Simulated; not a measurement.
# Geometry relaxation of ZrS (part 2 of 2)

Continued. System: ZrS (slab, 6 atoms in the cell). Method: DFT PBE, scalar-relativistic, plane waves, PAW, no spin polarisation; cutoff 420 eV, 9×9×1 k-mesh, Gaussian smearing of 0.1 eV. The structure derives from an entry of the Crystallography Open Database. The input holds or restrains some coordinates. It belongs to a series of runs on one base structure; here: clean slab, lower half held.

Geometry of the input (Å; fractional positions):
```
3.6971  0.0000  0.0000
-1.8486  3.2018  0.0000
0.0000  0.0000  24.5467
S  0.3333  0.6667  0.3463
Zr 0.6667  0.3333  0.4078
S  0.0000  0.0000  0.4693
Zr 0.3333  0.6667  0.5307
S  0.6667  0.3333  0.5922
Zr 0.0000  0.0000  0.6537
```

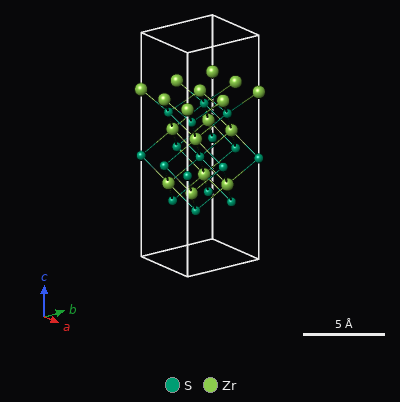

Fig. 1: The geometry at step 3 of the log (ball-and-stick view of the 2 × 2 repeat of the cell, with the vacuum cut short, seen slightly off an axis).

**The program's output, continued**
```
SCF iter   1: F=—  HF=-15264.542134 eV  |F-HF|=—  |Δ(HF+E_count)|=         —  Δρ=4.19e-4  dr2=3.94e-3  ethr=6.72e-5  p=0.086 e·Å  D=5.34e-2 V/Å  ΔV_dip=-1.31 eV  dr2_dipole=1.06e-3  V_vac-E_F(+/−)=4.11/5.42 eV  ⟨swp⟩=2.0  Hψ=750  notcnv=0  defer=3
efield: sawtooth ramp at fractional position 0.9800 (handed on by an earlier solve), width 0.0400; the density the first Hamiltonian is built on has a dipole p = 0.086 e·Å; the dipole correction subtracts the counter field D = 5.34e-2 V/Å, which shifts the + side's vacuum level by -1.31 eV against the − side's; the planar-averaged density in the ramp window peaks in size at 2.3e-7 e/Å³
preconditioner: auto → LDOS  [metal: Δε(μ)=0.085 eV  Ē_g=7.209 eV  σ=0.100 eV  W_gap=0.43  n_scr=46 (ndim 8)  ℏωp=11.9 eV  f_vac=0.547  D(μ)=5.15/eV (n_scr^D=12)  β→1.0]
SCF iter   2: F=—  HF=-15264.541896 eV  |F-HF|=—  |Δ(HF+E_count)|=   2.38e-4  Δρ=1.73e-4  dr2=6.05e-4  ethr=7.29e-6  p=0.086 e·Å  D=5.33e-2 V/Å  ΔV_dip=-1.31 eV  dr2_dipole=1.82e-4  V_vac-E_F(+/−)=4.11/5.42 eV  ⟨swp⟩=1.9  Hψ=582  notcnv=0  defer=3
SCF iter   3: F=—  HF=-15264.541909 eV  |F-HF|=—  |Δ(HF+E_count)|=   1.32e-5  Δρ=1.14e-4  dr2=6.07e-5  ethr=1.12e-6  p=0.086 e·Å  D=5.34e-2 V/Å  ΔV_dip=-1.31 eV  dr2_dipole=1.67e-7  V_vac-E_F(+/−)=4.11/5.42 eV  ⟨swp⟩=2.0  Hψ=561  notcnv=0  defer=3
SCF iter   4: F=—  HF=-15264.541893 eV  |F-HF|=—  |Δ(HF+E_count)|=   1.63e-5  Δρ=1.84e-5  dr2=7.75e-6  ethr=1.12e-7  p=0.086 e·Å  D=5.34e-2 V/Å  ΔV_dip=-1.31 eV  dr2_dipole=2.11e-6  V_vac-E_F(+/−)=4.11/5.42 eV  ⟨swp⟩=2.1  Hψ=658  notcnv=0  defer=3
SCF iter   5: F=-15264.541892 eV  HF=-15264.541893 eV  |F-HF|=4.64e-7  |Δ(HF+E_count)|=   2.46e-7  Δρ=4.75e-6  dr2=4.51e-7  ethr=2.48e-9  p=0.086 e·Å  D=5.34e-2 V/Å  ΔV_dip=-1.31 eV  dr2_dipole=1.34e-7  V_vac-E_F(+/−)=4.11/5.42 eV  ⟨swp⟩=17.1  Hψ=3868  notcnv=0
SCF 5 converged in 5 iterations: F = -15264.541892 eV  dr2 = 4.51e-7
relax step   5: F+E_penalty+E_count = -15264.54189237 eV  Δ(F+E_penalty+E_count) = -6.446e-4 eV  max|allowed force component| = 4.672e-3 eV/Å  Δτ_max = 0.0131 Å  (5 SCF iters, dr2 threshold 1.34e-6 eV, accepted)
iter 1 solved again at ethr=8.47e-10 eV; its pass at ethr=3.10e-3 eV (dr2=4.58e-7 eV) is discarded
SCF iter   1: F=—  HF=-15264.541923 eV  |F-HF|=—  |Δ(HF+E_count)|=         —  Δρ=4.70e-6  dr2=4.57e-7  ethr=8.47e-10  p=0.086 e·Å  D=5.34e-2 V/Å  ΔV_dip=-1.31 eV  dr2_dipole=1.35e-7  V_vac-E_F(+/−)=4.11/5.42 eV  ⟨swp⟩=1.0  Hψ=1080  notcnv=0
efield: sawtooth ramp at fractional position 0.9800 (handed on by an earlier solve), width 0.0400; the density the first Hamiltonian is built on has a dipole p = 0.086 e·Å; the dipole correction subtracts the counter field D = 5.34e-2 V/Å, which shifts the + side's vacuum level by -1.31 eV against the − side's; the planar-averaged density in the ramp window peaks in size at 2.2e-7 e/Å³
preconditioner: auto → LDOS  [metal: Δε(μ)=0.080 eV  Ē_g=7.209 eV  σ=0.100 eV  W_gap=0.40  n_scr=46 (ndim 8)  ℏωp=11.9 eV  f_vac=0.547  D(μ)=5.21/eV (n_scr^D=14)  β→1.0]
SCF iter   2: F=—  HF=-15264.541893 eV  |F-HF|=—  |Δ(HF+E_count)|=   3.04e-5  Δρ=2.43e-6  dr2=1.27e-7  ethr=8.46e-10  p=0.086 e·Å  D=5.34e-2 V/Å  ΔV_dip=-1.31 eV  dr2_dipole=2.32e-8  V_vac-E_F(+/−)=4.11/5.42 eV  ⟨swp⟩=2.4  Hψ=600  notcnv=0
SCF iter   3: F=-15264.541893 eV  HF=-15264.541893 eV  |F-HF|=2.26e-8  |Δ(HF+E_count)|=   6.31e-9  Δρ=2.19e-6  dr2=3.08e-8  ethr=1.85e-10  p=0.086 e·Å  D=5.34e-2 V/Å  ΔV_dip=-1.31 eV  dr2_dipole=6.13e-9  V_vac-E_F(+/−)=4.11/5.42 eV  ⟨swp⟩=10.3  Hψ=2992  notcnv=0
SCF 6 converged in 3 iterations: F = -15264.541893 eV  dr2 = 3.08e-8
relax step   6: F+E_penalty+E_count = -15264.54189286 eV  Δ(F+E_penalty+E_count) = -4.905e-7 eV  max|allowed force component| = 4.806e-3 eV/Å  Δτ_max = 0.0000 Å  (3 SCF iters, accepted)
```

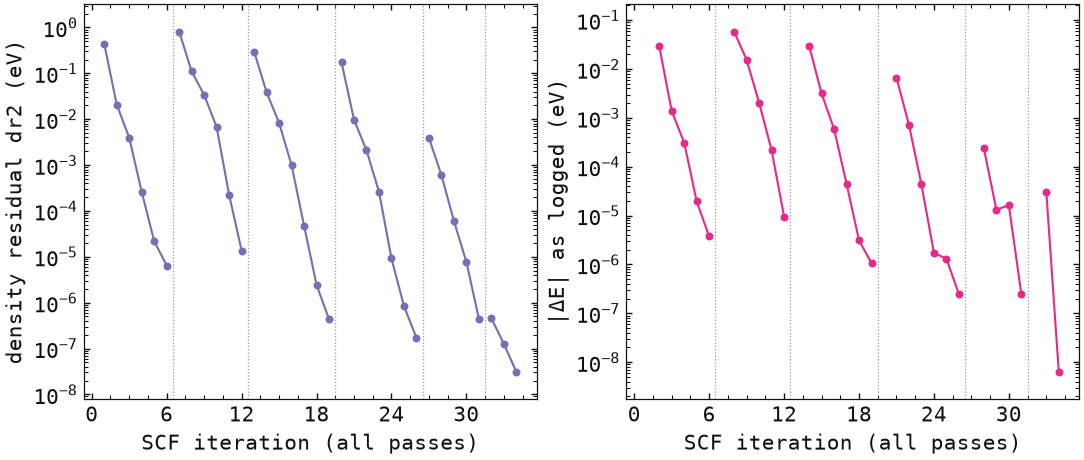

Fig. 2: Convergence of the self-consistent field: density residual dr2 and size of the energy change against the SCF iteration. The dotted lines part the SCF passes of the relaxation: geometry steps, rejected trials and re-solves on a re-selected basis. The 6 passes take 3 to 7 iterations each, 34 in all.

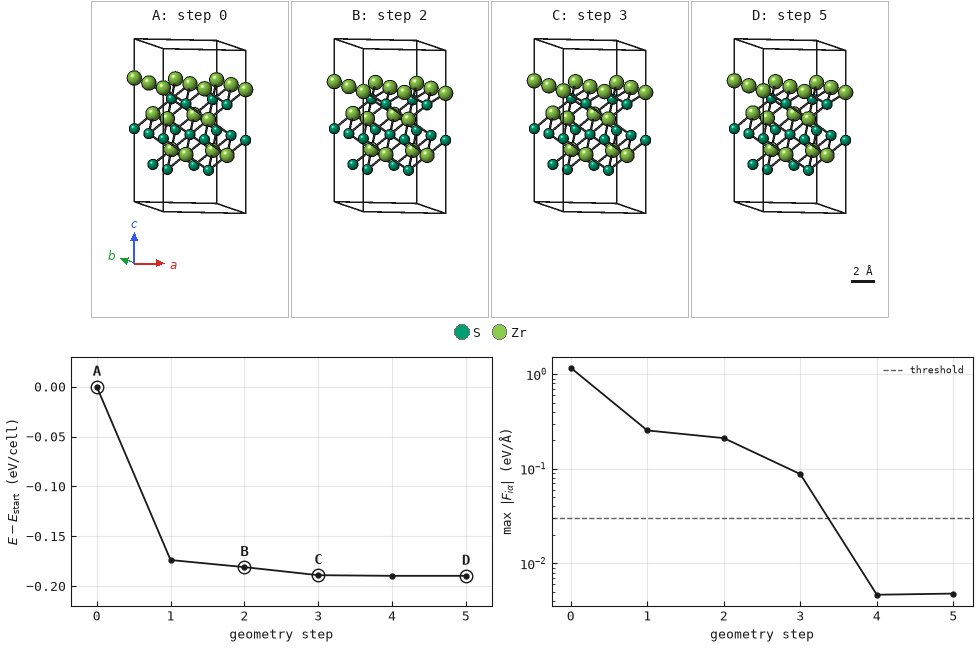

Fig. 3: Frames of the restrained relaxation (ball-and-stick view of the 2 × 2 repeat of the cell, with the vacuum cut short, seen slightly off an axis) above the curves, on which the letters mark them (the first geometry is step 0 here and step 1 in the log).

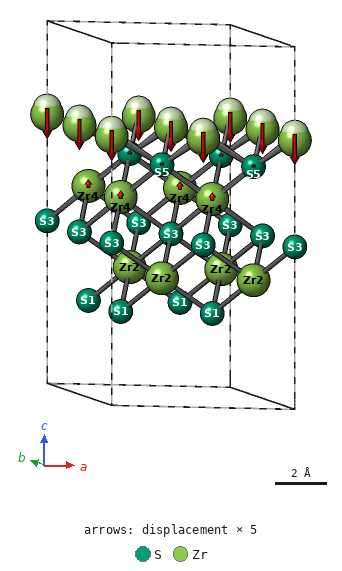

Fig. 4: Start (faint) and end (solid) with the displacements as red arrows, magnified 5 times (ball-and-stick view of the 2 × 2 repeat of the cell, with the vacuum cut short, seen slightly off an axis). After 5 geometry steps the energy has fallen by 0.190 eV per cell of the calculation. The largest force component left free by the constraints goes from 1.2 to 0.0048 eV/Å. The atom that moves furthest is Zr6 (0.25 Å). Largest moves by element: Zr 0.25 Å, S 0.03 Å. The cell stays as it was. Among the contacts that change: S5–Zr6 2.614 → 2.462 Å, S3–Zr4 2.614 → 2.654 Å, Zr4–S5 2.614 → 2.593 Å. Among the angles that change: S5–Zr6–S5 90.0° → 97.3°, Zr6–S5–Zr6 90.0° → 97.3°, Zr4–S5–Zr6 180.0° → 175.3°. (Atoms are counted from 1 in the order of the input.)

```
SCF converged after 3 iterations
Free energy (F): -15264.541893 eV
Harris-Foulkes:  -15264.541893 eV  (|F-HF|=2.26e-8)
Internal energy: -15264.515833 eV  (E = F + TS)
E sigma→0 (E₀):  -15264.528863 eV
Entropy (-TS):   -0.026060 eV (-4.343 meV/atom)
Fermi energy:    2.332977 eV
Dipole field:    D = 0.053318 V/Å  (p = 0.085618 e·Å, saw-weighted, corrected)
Work function:   Φ+ = 4.1089 eV   Φ− = 5.4177 eV
Levels:          The Fermi level and band energies are counted from a zero that moves with the ramp; work functions are not
--- Per-component energies (eV) ---
  E_band       = -854.549773
  E_kinetic    = 1327.156841
  E_local      = -39713.503773  (includes V_loc(G=0)·N_el)
  E_nonlocal   = 323.310513
  E_hartree    = 19152.212009
  E_xc         = -779.593940
  E_vxc        = -839.781523  (∫ρ·V_xc dr)
  E_paw        = -10662.895750  (= ΣΔE_a)
  E_vpaw       = -255.544219  (= ΣTr[D̂ρ^β])
  E_aug_tail   = 0.000079  (compensation charges beyond the density's cutoff)
  E_efield     = 0.002283  (sawtooth field / dipole correction)
  E_vefield    = -0.611877  (∫n·V_field dr)
  E_ewald      = 15088.795905
  E_smearing   = -0.026060  (= −TS)
  E_closure    = -0.000000  (closes the sum)
  Σ components = -15264.541893   (vs F -15264.541893, Δ=0.00e0)
--- Forces (eV/Å), atoms counted from 1 ---
  atom   1  S      0.00000000     0.00000000     0.75478588
  atom   2  Zr    -0.00000000    -0.00000000    -1.22277813
  atom   3  S      0.00000000     0.00000000     0.46812187
  atom   4  Zr    -0.00000000     0.00000000     0.00194213
  atom   5  S      0.00000000     0.00000000    -0.00480628
  atom   6  Zr     0.00000000    -0.00000000     0.00273721
  max |Σ_I F_I| component: 2.67e-6 eV/Å
--- Band table (eV; the first three rows and the last of 12) ---
  k-point 0: bands = ["-47.6063", "-47.5636", "-47.1380", "-25.8236", "-25.6382", "-25.5731", "-25.5731", "-25.5584", "-25.5584", "-25.2834", "-25.1023", "-25.1023", "-13.2271", "-12.4907", "-10.4171", "-5.0533", "-3.5010", "-3.5010", "-3.2461", "-2.4375", "-2.4375", "-0.6550", "0.0726", "0.0726", "1.3430", "1.3430", "1.5557", "1.8256", "2.5609", "2.5609", "2.7530", "2.7530", "2.7537"]
  k-point 1: bands = ["-47.6042", "-47.5615", "-47.1360", "-25.8117", "-25.6450", "-25.5983", "-25.5849", "-25.5814", "-25.5634", "-25.2800", "-25.1308", "-25.1085", "-13.1221", "-12.4758", "-10.3829", "-4.9117", "-3.7821", "-3.4662", "-3.0474", "-2.7860", "-2.4888", "-0.8865", "-0.0406", "-0.0403", "1.0835", "1.4663", "1.5630", "2.0638", "2.5570", "2.5954", "2.8492", "3.0240", "3.0282"]
  k-point 2: bands = ["-47.5989", "-47.5562", "-47.1309", "-25.7833", "-25.7028", "-25.6629", "-25.6046", "-25.6014", "-25.5771", "-25.2748", "-25.2006", "-25.1240", "-12.8595", "-12.4455", "-10.2782", "-4.6209", "-4.0513", "-3.5096", "-3.4086", "-2.9316", "-2.6110", "-1.3018", "-0.3916", "-0.1819", "0.5761", "1.4407", "2.1592", "2.2407", "2.6748", "2.7109", "3.2258", "3.6910", "3.7172"]
  k-point 11: bands = ["-47.5861", "-47.5433", "-47.1186", "-25.7796", "-25.7682", "-25.7529", "-25.7141", "-25.6586", "-25.6010", "-25.2995", "-25.2653", "-25.2295", "-12.3755", "-12.2635", "-9.9175", "-4.5484", "-4.1355", "-4.0270", "-3.5850", "-3.3563", "-3.2334", "-1.7609", "-0.8996", "-0.6482", "1.4588", "1.8112", "2.1212", "2.9883", "3.1250", "3.6559", "4.0512", "4.1900", "4.6433"]
--- Relaxed structure (6 steps of the walk, 6 accepted, 0 SCFs on fresh bases) ---
  F+E_penalty+E_count = -15264.54189286 eV   max|allowed force component| = 4.806e-3 eV/Å
  atoms:
    - { symbol: S, position: [0.3333333333333333, 0.6666666666666666, 0.3462784597] }
    - { symbol: Zr, position: [0.6666666666666666, 0.33333333333333337, 0.4077670758] }
    - { symbol: S, position: [0.0, 0.0, 0.4692556919] }
    - { symbol: Zr, position: [0.3333333333333333, 0.6666666666666666, 0.5335198547169183] }
    - { symbol: S, position: [0.6666666666666666, 0.33333333333333337, 0.5934679511487982] }
    - { symbol: Zr, position: [-1.0654288567963313e-18, -1.455402884294395e-18, 0.6434620631752458] }
```

**Trajectory as extended XYZ (Å, eV, eV/Å), 6 frames, from step=1 to step=6**
```
6
Lattice="3.6971 0.0000 0.0000 -1.8486 3.2018 0.0000 0.0000 0.0000 24.5467" Properties=species:S:1:pos:R:3:forces:R:3 step=1 energy=-15264.35224
S     0.0000    2.1345    8.5000    0.0000   0.0000   0.7069
Zr    1.8486    1.0673   10.0093    0.0000   0.0000  -0.8036
S     0.0000    0.0000   11.5187    0.0000   0.0000   0.2106
Zr    0.0000    2.1345   13.0280    0.0000   0.0000  -0.1237
S     1.8486    1.0673   14.5374    0.0000   0.0000   1.1675
Zr    0.0000    0.0000   16.0467    0.0000   0.0000  -1.1570
6
Lattice="3.6971 0.0000 0.0000 -1.8486 3.2018 0.0000 0.0000 0.0000 24.5467" Properties=species:S:1:pos:R:3:forces:R:3 step=2 energy=-15264.52606
S     0.0000    2.1345    8.5000    0.0000   0.0000   0.7353
Zr    1.8486    1.0673   10.0093    0.0000   0.0000  -1.0854
S     0.0000    0.0000   11.5187    0.0000   0.0000   0.3336
Zr    0.0000    2.1345   13.0333    0.0000   0.0000   0.2546
S     1.8486    1.0673   14.5793    0.0000   0.0000  -0.0031
Zr    0.0000    0.0000   15.8479    0.0000   0.0000  -0.2337
6
Lattice="3.6971 0.0000 0.0000 -1.8486 3.2018 0.0000 0.0000 0.0000 24.5467" Properties=species:S:1:pos:R:3:forces:R:3 step=3 energy=-15264.53315
S     0.0000    2.1345    8.5000    0.0000   0.0000   0.7535
Zr    1.8486    1.0673   10.0093    0.0000   0.0000  -1.2512
S     0.0000    0.0000   11.5187    0.0000   0.0000   0.2317
Zr    0.0000    2.1345   13.0517    0.0000   0.0000   0.0461
S     1.8486    1.0673   14.5157    0.0000   0.0000   0.0088
Zr    0.0000    0.0000   15.7228    0.0000   0.0000   0.2112
6
Lattice="3.6971 0.0000 0.0000 -1.8486 3.2018 0.0000 0.0000 0.0000 24.5467" Properties=species:S:1:pos:R:3:forces:R:3 step=4 energy=-15264.54125
S     0.0000    2.1345    8.5000    0.0000   0.0000   0.7522
Zr    1.8486    1.0673   10.0093    0.0000   0.0000  -1.2096
S     0.0000    0.0000   11.5187    0.0000   0.0000   0.4415
Zr    0.0000    2.1345   13.0830    0.0000   0.0000   0.0696
S     1.8486    1.0673   14.5705    0.0000   0.0000  -0.0879
Zr    0.0000    0.0000   15.7926    0.0000   0.0000   0.0343
6
Lattice="3.6971 0.0000 0.0000 -1.8486 3.2018 0.0000 0.0000 0.0000 24.5467" Properties=species:S:1:pos:R:3:forces:R:3 step=5 energy=-15264.54189
S     0.0000    2.1345    8.5000    0.0000   0.0000   0.7548
Zr    1.8486    1.0673   10.0093    0.0000   0.0000  -1.2229
S     0.0000    0.0000   11.5187    0.0000   0.0000   0.4682
Zr    0.0000    2.1345   13.0962    0.0000   0.0000   0.0020
S     1.8486    1.0673   14.5677    0.0000   0.0000  -0.0047
Zr    0.0000    0.0000   15.7949    0.0000   0.0000   0.0026
6
Lattice="3.6971 0.0000 0.0000 -1.8486 3.2018 0.0000 0.0000 0.0000 24.5467" Properties=species:S:1:pos:R:3:forces:R:3 step=6 energy=-15264.54189
S     0.0000    2.1345    8.5000    0.0000   0.0000   0.7548
Zr    1.8486    1.0673   10.0093    0.0000   0.0000  -1.2228
S     0.0000    0.0000   11.5187    0.0000   0.0000   0.4681
Zr    0.0000    2.1345   13.0962    0.0000   0.0000   0.0019
S     1.8486    1.0673   14.5677    0.0000   0.0000  -0.0048
Zr    0.0000    0.0000   15.7949    0.0000   0.0000   0.0027
```

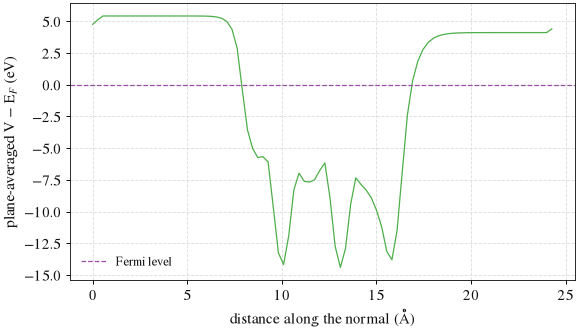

Fig. 5: Plane average of the electrostatic potential energy of an electron across the cell, from the Fermi level. The vacuum level lies 4.11 eV above the Fermi level on the upper side and 5.42 eV on the lower.

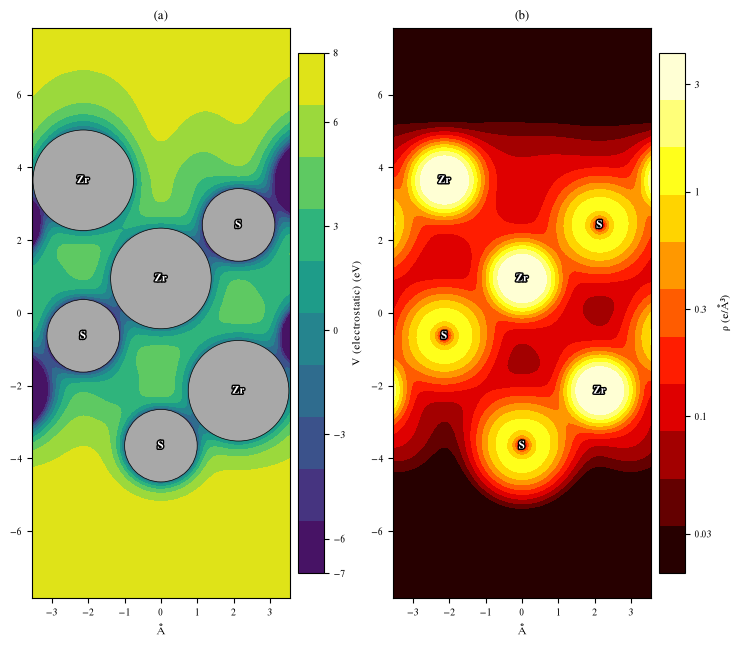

Fig. 6: (a) electrostatic potential energy of an electron; (b) valence electron density on the (110) plane of the calculation cell, a cut from vacuum to vacuum. Grey discs, where drawn, cover atomic cores. Zr–S (2.59 Å): ρ is about 0.35 e/Å³ halfway. Zr–S (2.65 Å): ρ is about 0.32 e/Å³ halfway. The density dies away to nearly zero in the vacuum. The fields are those of the smooth PAW valence density.

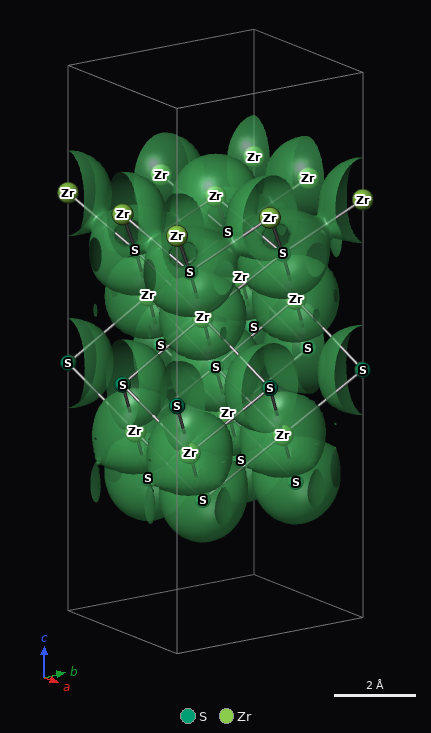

Fig. 7: Isosurface of the valence electron density at 0.4 e/Å³ (green), seen slightly off an axis. Sticks mark near contacts. At this value the density is joined into sheets; it holds about 75 % of the electrons treated as valence (semicore included). It is pinched off along the Zr–S (2.59 Å) and Zr–S (2.65 Å) contacts. On the grid the lowest density along these lines, outside the cores, is 0.47 e/Å³ (Zr–S, 2.46 Å), 0.34 e/Å³ (Zr–S, 2.59 Å) and 0.31 e/Å³ (Zr–S, 2.65 Å).

A run of the PBE relaxation behind this (6 atoms in its input) took 19 s of wall time on 2 threads of Intel Xeon 6975P-C (Granite Rapids), with a peak memory of 0.57 GiB. Command: `dft run input.yaml --threads 2 --pin off --max-ram 5120MiB --backend cpu --events-out ev --progress --plain --runs-dir out`. The host was shared, so the time is rough. The program was a development build.
